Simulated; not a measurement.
## Run report: SiC, geometry relaxation

System: SiC (4 atoms in the cell).
Method: DFT PBE, scalar-relativistic, plane waves, PAW, no spin polarisation.

The structure derives from a Materials Project entry. It belongs to a series of runs on one base structure; here: biaxial strain in the a-b plane, c and atoms relaxed: -2.0 %. Figures and captions count atoms from 1; the log counts them from 0 in places.

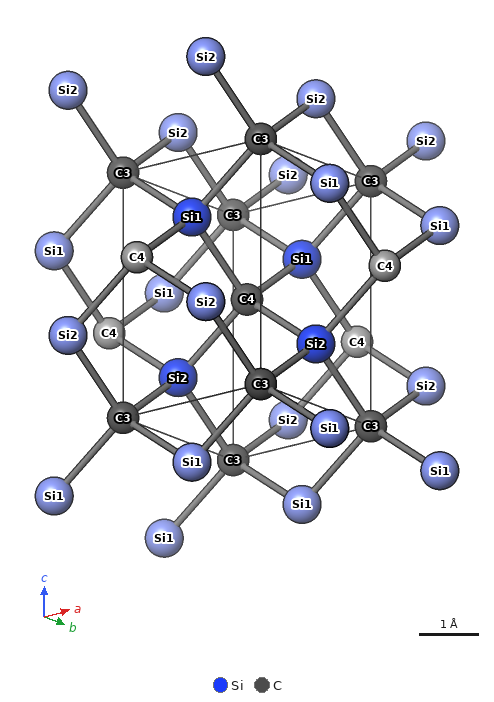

The input geometry (ball-and-stick view of the cell of the calculation, seen at an oblique angle; neighbours outside the cell are drawn fainter; atoms are numbered from 1 in the order of the input). Near neighbours in the crystal (not all of them lie inside the picture): Si has 4 C at 1.88 Å; C has 4 Si at 1.88 Å.

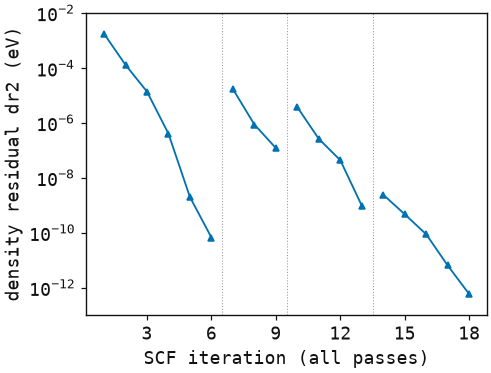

Convergence of the self-consistent field: density residual dr2 against the SCF iteration. The dotted lines part the SCF passes of the relaxation: geometry steps, rejected trials and re-solves on a re-selected basis. The passes take 6, 3, 4 and 5 iterations.

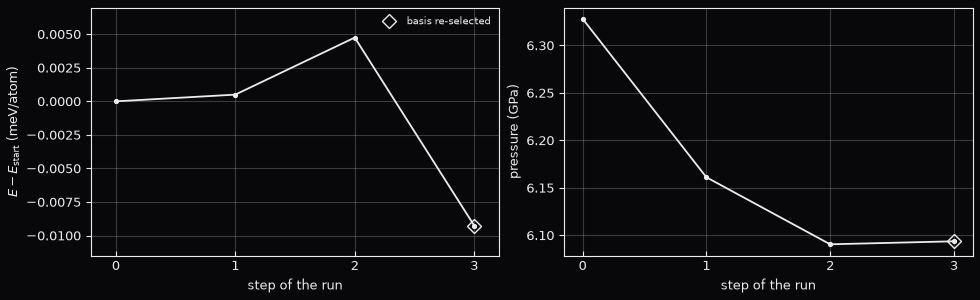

Progress of the relaxation, step by step (the first geometry is step 0 here and step 1 in the log). The atoms keep their places relative to the cell (all moves are under 0.005 Å). Cell: a = b stay at 3.035 Å, c 4.432 → 4.437 Å (+0.1 %). Volume +0.1 %. The space group stays I-4m2 (No. 119). The energy rises by next to nothing (0.0 meV per atom) in 2 geometry steps. All forces vanish by symmetry, so only the cell relaxes. The pressure goes from 6.33 to 6.09 GPa. A last SCF at the same geometry on a re-selected plane-wave basis shifts the energy by next to nothing (0.0 meV per atom).

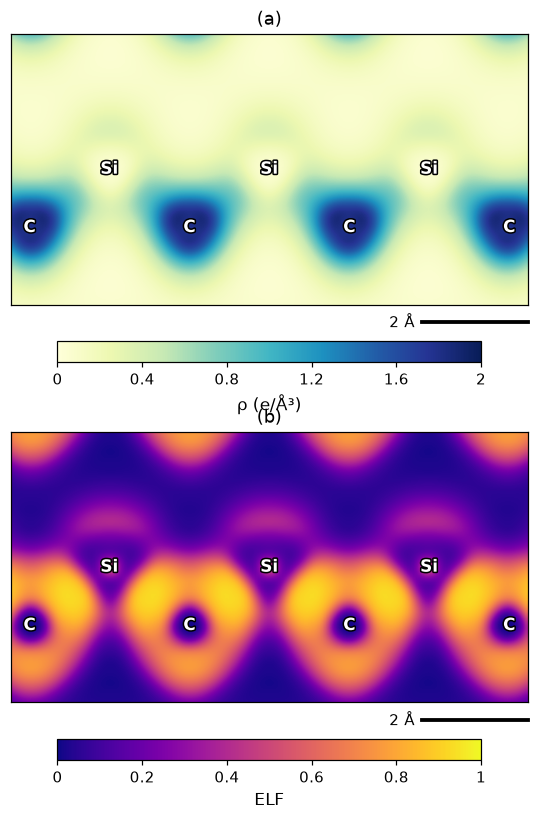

(a) valence pseudo-density; (b) ELF on the (100) plane of the conventional cell. Atoms in the plane: Si and C. Away from the nuclei the density in this plane falls to 0.05 e/Å³ at its lowest. The fields are those of the smooth PAW valence density.

These pictures come from the run below.

**Input**
```yaml
crystal:
  lattice:
    - [2.1460657114, 2.1460657114, 0.0]
    - [-2.1460657114, 2.1460657114, 0.0]
    - [0.0, 0.0, 4.432282653]
  atoms:
    - { symbol: Si, position: [0.5, 0.0, 0.75] }
    - { symbol: Si, position: [0.0, 0.5, 0.25] }
    - { symbol: C, position: [0.0, 0.0, 0.0] }
    - { symbol: C, position: [0.5, 0.5, 0.5] }
basis:
  ecutwfc: 420
kpoints:
  mp_grid: { grid: [10, 10, 6] }
hamiltonian:
  xc: pbe
scf:
  occupations: { method: gaussian, width: 0.02 }
output:
  forces: true
  stress: true
  eigenvalues: true
  write_density: true
  write_potential: true
  elf: true
  volumetric_format: npy
relax:
  adjacent_minimum: "off"
  f_tol: 0.008
  max_steps: 40
  cell: { stress_tol: 0.015, fix: [a, b, gamma] }
```

Run as:
```bash
dft run input.yaml --threads 1 --pin off --max-ram 2560MiB --backend cpu --events-out ev --progress --plain --runs-dir out
```

**What the program printed**
```
Engine: dft, x86_64-unknown-linux-gnu
Pseudopotentials: kind: paw
Pseudopotential: Si, paw, valence charge 4, recommended cutoff 420 eV (normal), Si.paw
Pseudopotential: C, paw, valence charge 4, recommended cutoff 420 eV (normal), C.paw
Functional definition: PBE
  parameter kappa = 0.804
  parameter beta = 0.06672455060314922
  exchange = pbe_x(kappa = kappa, mu = beta*pi^2/3)
  correlation = pbe_c(beta = beta)
Crystal: 4 atoms, lattice volume = 40.827 Å³
Basis set: ecut = 420 eV, 799 PW (Γ), exchange–correlation on 48×48×60 points (8 copies of the dense FFT grid, shifted against one another)
Bands: 12, of which v1, the nominal top of the filled ones, is band 8 counted from 1 (7 counted from 0)
Symmetry: 16 space group operations
Space group: I-4m2 (ITA 119), of the structure as read, at distance tolerance 3.4e-5 Å
k-points: 84 of 600 (time reversal used)
Non-local potential: Si, projectors of the file, l = 0: 2, l = 1: 2, l = 2: 2
Non-local potential: C, projectors of the file, l = 0: 2, l = 1: 2, l = 2: 1
PAW form: soft (Blöchl's): semilocal exchange-correlation on the pseudo side does not see the compensation charge
PAW one-centre angular grid: Si, 110 points (default); XC on 64 Gauss nodes
PAW one-centre angular grid: C, 110 points (default); XC on 64 Gauss nodes
Initial density: superposition of atomic densities (neutral atoms: chi_scale 0, normalization atom), corrected by the library's trained network
Initial wavefunctions: pseudopotential atomic-orbital guess
Functional: x = pbe(κ = 0.804, μ = 0.2195149727645171), c = pbe(β = 0.06672455060314922)
SCF iter   1: F=—  HF=-1774.273550 eV  |F-HF|=—  |Δ(HF+E_count)|=         —  Δρ=2.14e-3  dr2=1.76e-3  ethr=1.77e-3  ⟨swp⟩=5.8  Hψ=6902  notcnv=0
preconditioner: auto → none  [insulator: Δε(μ)=1.155 eV  Ē_g=12.056 eV  σ=0.020 eV  W_gap=1.00  n_scr=6 (ndim 8)  ℏωp=23.2 eV  f_vac=0.000  D(μ)=0.00/eV (n_scr^D=0)  ε∞_Penn≈4.7]
SCF iter   2: F=—  HF=-1774.273703 eV  |F-HF|=—  |Δ(HF+E_count)|=   1.54e-4  Δρ=7.70e-4  dr2=1.30e-4  ethr=1.10e-5  ⟨swp⟩=2.2  Hψ=2616  notcnv=0
SCF iter   3: F=—  HF=-1774.273741 eV  |F-HF|=—  |Δ(HF+E_count)|=   3.71e-5  Δρ=3.53e-4  dr2=1.38e-5  ethr=8.10e-7  ⟨swp⟩=2.0  Hψ=1535  notcnv=0
SCF iter   4: F=—  HF=-1774.273788 eV  |F-HF|=—  |Δ(HF+E_count)|=   4.70e-5  Δρ=5.02e-5  dr2=4.05e-7  ethr=8.60e-8  ⟨swp⟩=2.1  Hψ=1611  notcnv=0
iter 5 did not close the SCF: its close was put off for the readings that it lacked (scf_convergence_deferred on its scf_iter line)
SCF iter   5: F=-1774.273789 eV  HF=-1774.273789 eV  |F-HF|=4.60e-9  |Δ(HF+E_count)|=   1.01e-6  Δρ=3.10e-6  dr2=2.00e-9  ethr=2.53e-9  ⟨swp⟩=2.0  Hψ=1669  notcnv=0
SCF iter   6: F=-1774.273789 eV  HF=-1774.273789 eV  |F-HF|=1.04e-10  |Δ(HF+E_count)|=   5.24e-9  Δρ=4.94e-7  dr2=6.75e-11  ethr=1.25e-11  ⟨swp⟩=5.1  Hψ=5296  notcnv=0
SCF 1 converged in 6 iterations: F = -1774.273789 eV  dr2 = 6.75e-11
  greatest PAW one-centre occupation: 0.647 electrons in one spin orbital (limit 2), on the C atom at site 3 (counted from 0), in its partial waves of l = 0
relax step   1: F+E_penalty+E_count = -1774.27378856 eV  Δ(F+E_penalty+E_count) = +0.000e0 eV  max|allowed force component| = 5.725e-17 eV/Å  Δτ_max = 0.0000 Å  P = +6.328 GPa  Ω = 40.827 Å³  fix = [a, b, gamma]  reactions: a +9.278, b +9.278 GPa  (6 SCF iters, dr2 threshold 1.00e-7 eV, accepted)
Crystal: 4 atoms, lattice volume = 40.855 Å³
Initial density: handed on by an earlier stage of this run
Initial wavefunctions: those handed on with the density
iter 1 solved again at ethr=1.06e-7 eV; its pass at ethr=3.10e-3 eV (dr2=1.70e-5 eV) is discarded
SCF iter   1: F=—  HF=-1774.273790 eV  |F-HF|=—  |Δ(HF+E_count)|=         —  Δρ=1.89e-4  dr2=1.71e-5  ethr=1.06e-7  ⟨swp⟩=1.6  Hψ=6434  notcnv=0
preconditioner: auto → none  [insulator: Δε(μ)=1.171 eV  Ē_g=12.056 eV  σ=0.020 eV  W_gap=1.00  n_scr=6 (ndim 8)  ℏωp=23.2 eV  f_vac=0.000  D(μ)=0.00/eV (n_scr^D=0)  ε∞_Penn≈4.7]
SCF iter   2: F=—  HF=-1774.273787 eV  |F-HF|=—  |Δ(HF+E_count)|=   3.20e-6  Δρ=5.20e-5  dr2=8.77e-7  ethr=1.06e-7  ⟨swp⟩=2.0  Hψ=1638  notcnv=0
SCF iter   3: F=-1774.273787 eV  HF=-1774.273787 eV  |F-HF|=3.62e-9  |Δ(HF+E_count)|=   1.89e-7  Δρ=1.99e-5  dr2=1.22e-7  ethr=2.50e-9  ⟨swp⟩=9.1  Hψ=7212  notcnv=0
SCF 2 converged in 3 iterations: F = -1774.273787 eV  dr2 = 1.22e-7
relax step   2: F+E_penalty+E_count = -1774.27378655 eV  Δ(F+E_penalty+E_count) = +2.001e-6 eV  max|allowed force component| = 1.249e-16 eV/Å  Δτ_max = 0.0000 Å  P = +6.161 GPa  Ω = 40.855 Å³  energy of the carried Pulay correction = -5.037e-5 eV  fix = [a, b, gamma]  reactions: a +9.178, b +9.178 GPa  (3 SCF iters, dr2 threshold 4.00e-7 eV, accepted)
Crystal: 4 atoms, lattice volume = 40.866 Å³
iter 1 solved again at ethr=2.33e-8 eV; its pass at ethr=3.10e-3 eV (dr2=3.72e-6 eV) is discarded
SCF iter   1: F=—  HF=-1774.273770 eV  |F-HF|=—  |Δ(HF+E_count)|=         —  Δρ=8.91e-5  dr2=3.75e-6  ethr=2.33e-8  ⟨swp⟩=1.0  Hψ=6225  notcnv=0
preconditioner: auto → none  [insulator: Δε(μ)=1.171 eV  Ē_g=12.054 eV  σ=0.020 eV  W_gap=1.00  n_scr=6 (ndim 8)  ℏωp=23.2 eV  f_vac=0.000  D(μ)=0.00/eV (n_scr^D=0)  ε∞_Penn≈4.7]
SCF iter   2: F=—  HF=-1774.273770 eV  |F-HF|=—  |Δ(HF+E_count)|=   5.48e-7  Δρ=3.00e-5  dr2=2.63e-7  ethr=2.33e-8  ⟨swp⟩=2.0  Hψ=1590  notcnv=0
SCF iter   3: F=—  HF=-1774.273770 eV  |F-HF|=—  |Δ(HF+E_count)|=   2.91e-8  Δρ=1.23e-5  dr2=4.41e-8  ethr=2.50e-10  ⟨swp⟩=7.9  Hψ=5633  notcnv=0
SCF iter   4: F=-1774.273770 eV  HF=-1774.273770 eV  |F-HF|=7.51e-10  |Δ(HF+E_count)|=   7.67e-9  Δρ=2.22e-6  dr2=9.81e-10  ethr=2.50e-10  ⟨swp⟩=7.0  Hψ=5143  notcnv=0
SCF 3 converged in 4 iterations: F = -1774.273770 eV  dr2 = 9.81e-10
relax step   3: F+E_penalty+E_count = -1774.27377004 eV  Δ(F+E_penalty+E_count) = +1.651e-5 eV  max|allowed force component| = 1.388e-16 eV/Å  Δτ_max = 0.0000 Å  P = +6.091 GPa  Ω = 40.866 Å³  energy of the carried Pulay correction = -7.148e-5 eV  fix = [a, b, gamma]  reactions: a +9.136, b +9.136 GPa  (4 SCF iters, dr2 threshold 4.00e-8 eV, accepted)
Initial wavefunctions: pseudopotential atomic-orbital guess (no wavefunctions were taken with the density)
iter 1 solved again at ethr=4.71e-8 eV; its pass at ethr=3.10e-3 eV (dr2=7.53e-6 eV) is discarded
SCF iter   1: F=—  HF=-1774.273824 eV  |F-HF|=—  |Δ(HF+E_count)|=         —  Δρ=4.85e-6  dr2=2.45e-9  ethr=4.71e-8  ⟨swp⟩=3.1  Hψ=9805  notcnv=0
preconditioner: auto → none  [insulator: Δε(μ)=1.172 eV  Ē_g=12.055 eV  σ=0.020 eV  W_gap=1.00  n_scr=6 (ndim 8)  ℏωp=23.2 eV  f_vac=0.000  D(μ)=0.00/eV (n_scr^D=0)  ε∞_Penn≈4.7]
SCF iter   2: F=—  HF=-1774.273826 eV  |F-HF|=—  |Δ(HF+E_count)|=   1.67e-6  Δρ=2.27e-6  dr2=4.75e-10  ethr=1.53e-11  ⟨swp⟩=3.4  Hψ=2201  notcnv=0
SCF iter   3: F=—  HF=-1774.273826 eV  |F-HF|=—  |Δ(HF+E_count)|=   1.08e-9  Δρ=7.18e-7  dr2=8.88e-11  ethr=2.97e-12  ⟨swp⟩=2.0  Hψ=1578  notcnv=0
SCF iter   4: F=—  HF=-1774.273826 eV  |F-HF|=—  |Δ(HF+E_count)|=  9.78e-11  Δρ=1.85e-7  dr2=6.50e-12  ethr=1.00e-12  ⟨swp⟩=2.7  Hψ=1681  notcnv=0
SCF iter   5: F=-1774.273826 eV  HF=-1774.273826 eV  |F-HF|=6.82e-13  |Δ(HF+E_count)|=  2.96e-12  Δρ=5.27e-8  dr2=5.92e-13  ethr=1.00e-12  ⟨swp⟩=5.0  Hψ=3908  notcnv=0
SCF 4 converged in 5 iterations: F = -1774.273826 eV  dr2 = 5.92e-13
relax step   4: F+E_penalty+E_count = -1774.27382592 eV  Δ(F+E_penalty+E_count) = -5.588e-5 eV  max|allowed force component| = 5.551e-17 eV/Å  Δτ_max = 0.0000 Å  P = +6.094 GPa  Ω = 40.866 Å³  fix = [a, b, gamma]  reactions: a +9.138, b +9.138 GPa  stress off target by 5.00e-3 GPa on what of the cell is left free  SCF on the basis re-selected at this cell (its energy is not comparable with the rows above)  (5 SCF iters)
basis re-selected at this cell: Δ(F+E_penalty+E_count) = -5.588e-5 eV, ΔP = +0.003 GPa vs the last step (what re-selecting the basis moved, of the pressure what is left beyond the Pulay correction that the steps carried, after the strain that the cell walked since its last selection, with what the two solves' SCF thresholds leave and, on support functions, any second-order correction that the steps lacked; it is no measure of the basis error at this ecutwfc). This SCF's stress stands 5.00e-3 GPa from its target on what of the cell is left free (relax.cell.stress_tol is 1.50e-2 GPa) and its largest allowed force component is 5.55e-17 eV/Å (relax.f_tol is 8.00e-3 eV/Å): within both
SCF converged after 5 iterations
Free energy (F): -1774.273826 eV
Harris-Foulkes:  -1774.273826 eV  (|F-HF|=6.82e-13)
Internal energy: -1774.273826 eV  (E = F + TS)
E sigma→0 (E₀):  -1774.273826 eV
Fermi energy:    10.308652 eV
--- Per-component energies (eV) ---
  E_band       = 59.470669
  E_kinetic    = 272.784088
  E_local      = -207.067545  (includes V_loc(G=0)·N_el)
  E_nonlocal   = 104.003289
  E_hartree    = 63.802377
  E_xc         = -211.442341
  E_vxc        = -219.307669  (∫ρ·V_xc dr)
  E_paw        = -1224.295858  (= ΣΔE_a)
  E_vpaw       = -18.546275  (= ΣTr[D̂ρ^β])
  E_aug_tail   = 0.000027  (compensation charges beyond the density's cutoff)
  E_ewald      = -572.057861
  E_smearing   = -0.000000  (= −TS)
  E_closure    = -0.000000  (closes the sum)
  Σ components = -1774.273826   (vs F -1774.273826, Δ=0.00e0)
--- Forces (eV/Å), atoms counted from 1 ---
  atom   1  Si    -0.00000000    -0.00000000    -0.00000000
  atom   2  Si    -0.00000000    -0.00000000    -0.00000000
  atom   3  C      0.00000000     0.00000000     0.00000000
  atom   4  C      0.00000000    -0.00000000     0.00000000
  max |Σ_I F_I| component: 1.04e-16 eV/Å
--- Stress (GPa, compression-positive) ---
        9.138061      -0.000000      -0.000000
        0.000000       9.138061       0.000000
       -0.000000       0.000000       0.005004
  P = ⅓ Tr σ = 6.0937 GPa (60.937 kbar)
--- Band table (eV; the first three rows and the last of 84) ---
  k-point 0: bands = ["-5.8627", "-0.9553", "1.5259", "6.6736", "6.6736", "9.4845", "9.7227", "9.7227", "11.1982", "14.3952", "15.9927", "17.0156"]
  k-point 1: bands = ["-5.6873", "-1.8385", "2.5638", "6.8150", "6.8150", "8.9493", "9.3989", "9.3989", "11.4979", "14.5983", "16.3160", "16.7802"]
  k-point 2: bands = ["-5.1656", "-3.1677", "4.3210", "7.2286", "7.2286", "7.6869", "8.6655", "8.6655", "12.3871", "15.2123", "15.2863", "17.1739"]
  k-point 83: bands = ["-0.4863", "-0.4863", "2.6857", "2.6857", "4.6405", "4.6405", "4.9161", "4.9161", "14.5708", "14.5708", "18.6211", "18.6211"]
--- Relaxed structure (3 steps of the walk, 3 accepted, 1 SCFs on fresh bases) ---
  F+E_penalty+E_count = -1774.27382592 eV   max|allowed force component| = 5.551e-17 eV/Å   (the final SCF, on the basis selected at the relaxed cell)
  cell:  # Å, volume = 40.8663 Å³
    - [2.1460657114, 2.1460657114, 7.502091560465473e-34]
    - [-2.1460657114, 2.1460657114, 3.00083662418619e-35]
    - [7.437175502994726e-34, 8.056940128244287e-34, 4.436591156907748]
  atoms:
    - { symbol: Si, position: [0.5000000000000001, -1.0829665337552505e-35, 0.75] }
    - { symbol: Si, position: [-9.02472111462708e-35, 0.5000000000000001, 0.25] }
    - { symbol: C, position: [-5.62642509383813e-35, 6.81831576792222e-35, -1.357885213420777e-36] }
    - { symbol: C, position: [0.5000000000000001, 0.5000000000000001, 0.5] }
```

**Trajectory as extended XYZ (Å, eV, eV/Å), 4 frames, from step=1 to step=4**
```
4
Lattice="2.1461 2.1461 0.0000 -2.1461 2.1461 0.0000 0.0000 0.0000 4.4323" Properties=species:S:1:pos:R:3:forces:R:3 step=1 energy=-1774.27379 pressure_GPa=6.33
Si    1.0730    1.0730    3.3242    0.0000   0.0000   0.0000
Si   -1.0730    1.0730    1.1081    0.0000   0.0000   0.0000
C     0.0000    0.0000    0.0000    0.0000   0.0000   0.0000
C     0.0000    2.1461    2.2161    0.0000   0.0000   0.0000
4
Lattice="2.1461 2.1461 0.0000 -2.1461 2.1461 0.0000 0.0000 0.0000 4.4353" Properties=species:S:1:pos:R:3:forces:R:3 step=2 energy=-1774.27379 pressure_GPa=6.16
Si    1.0730    1.0730    3.3265    0.0000   0.0000   0.0000
Si   -1.0730    1.0730    1.1088    0.0000   0.0000   0.0000
C     0.0000    0.0000    0.0000    0.0000   0.0000   0.0000
C     0.0000    2.1461    2.2177    0.0000   0.0000   0.0000
4
Lattice="2.1461 2.1461 0.0000 -2.1461 2.1461 0.0000 0.0000 0.0000 4.4366" Properties=species:S:1:pos:R:3:forces:R:3 step=3 energy=-1774.27377 pressure_GPa=6.09
Si    1.0730    1.0730    3.3274    0.0000   0.0000   0.0000
Si   -1.0730    1.0730    1.1091    0.0000   0.0000   0.0000
C     0.0000    0.0000    0.0000    0.0000   0.0000   0.0000
C     0.0000    2.1461    2.2183    0.0000   0.0000   0.0000
4
Lattice="2.1461 2.1461 0.0000 -2.1461 2.1461 0.0000 0.0000 0.0000 4.4366" Properties=species:S:1:pos:R:3:forces:R:3 step=4 energy=-1774.27383 pressure_GPa=6.09
Si    1.0730    1.0730    3.3274    0.0000   0.0000   0.0000
Si   -1.0730    1.0730    1.1091    0.0000   0.0000   0.0000
C     0.0000    0.0000    0.0000    0.0000   0.0000   0.0000
C     0.0000    2.1461    2.2183    0.0000   0.0000   0.0000
```

**Key numbers**

```tsv
quantity	value
outcome	converged
space group (tolerance 0.01 Å)	I-4m2 (119)
electrons treated	16
free energy	−1774.2738 eV
Fermi energy	10.309 eV
gap on the k-point mesh	1.17 eV
pressure	6.09 GPa
final volume	40.87 Å³
largest force (length of the vector) at the end	under 0.001 eV/Å
final cell	a = 3.035 Å, b = 3.035 Å, c = 4.437 Å, α = 90.00°, β = 90.00°, γ = 90.00°
hardware	1 thread of AMD EPYC (Zen 5), 64 GiB of memory available, shared host
wall time	6.9 s
peak memory	0.42 GiB
```
